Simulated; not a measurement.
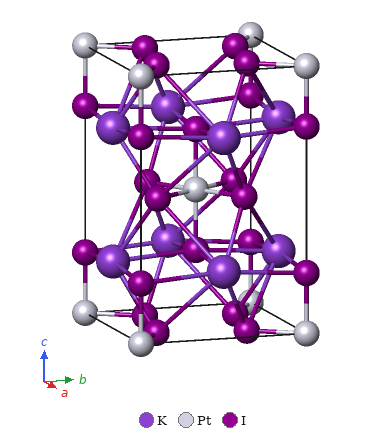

The crystal in a ball-and-stick representation, seen slightly off an axis. The box is the conventional unit cell; atoms on or close to its faces, edges and corners are drawn wherever they repeat.

K2PtI6, space group P4/mnc (No. 128), a = 7.658 Å, b = 7.658 Å, c = 11.941 Å, α = 90.00°, β = 90.00°, γ = 90.00°. The model was built from a structure listed in the Materials Project. Earlier steps of the study may have refined or changed the cell and positions. It was the input of a calculation with the program.

This one geometry was computed with an electronic-structure code (DFT, plane waves, PAW) at five levels of theory: HSE06, PBE, r2SCAN, PBE0 and PBE with spin-orbit coupling. It was relaxed beforehand with r2SCAN.

> How does the band gap change with the level of theory?

PBE with spin-orbit coupling: a gap of 0.65 eV, indirect, though the smallest direct gap is only 4 meV larger; PBE: a gap of 0.88 eV, indirect; r2SCAN: a gap of 1.07 eV, indirect; HSE06: a gap of 1.56 eV, indirect; PBE0: a gap of 2.22 eV, indirect.

> Collect the results in a table.

| level | cutoff (eV) | k-mesh of the run's cell | gap (eV) | pressure (GPa) |
| --- | --- | --- | --- | --- |
| HSE06 | 420 | 2×2×2 | 1.56 | -0.3 |
| PBE | 420 | 4×4×2 | 0.88 | 0.6 |
| r2SCAN | 500 | 4×4×2 | 1.07 | 0.0 |
| PBE0 | 420 | 2×2×2 | 2.22 | -0.3 |
| PBE with spin-orbit coupling | 420 | 4×4×2 | 0.65 | 0.8 |

Gaps are taken on the k-mesh, the band path or extra points of each run.

Timing: 5 timed runs behind this (inputs of 18 atoms) took 9.8 s to 2 min of wall time each (median 17 s), on one NVIDIA H100 GPU, with 4 threads of AMD EPYC 7R13 (Zen 3). Of these: r2SCAN single point, 9.8 s; PBE band structure, 12 s; HSE06 single point, 90 s; PBE0 single point, 2 min. This isn't a like-for-like benchmark. The hosts were shared, so the times are rough. The program was a development build.
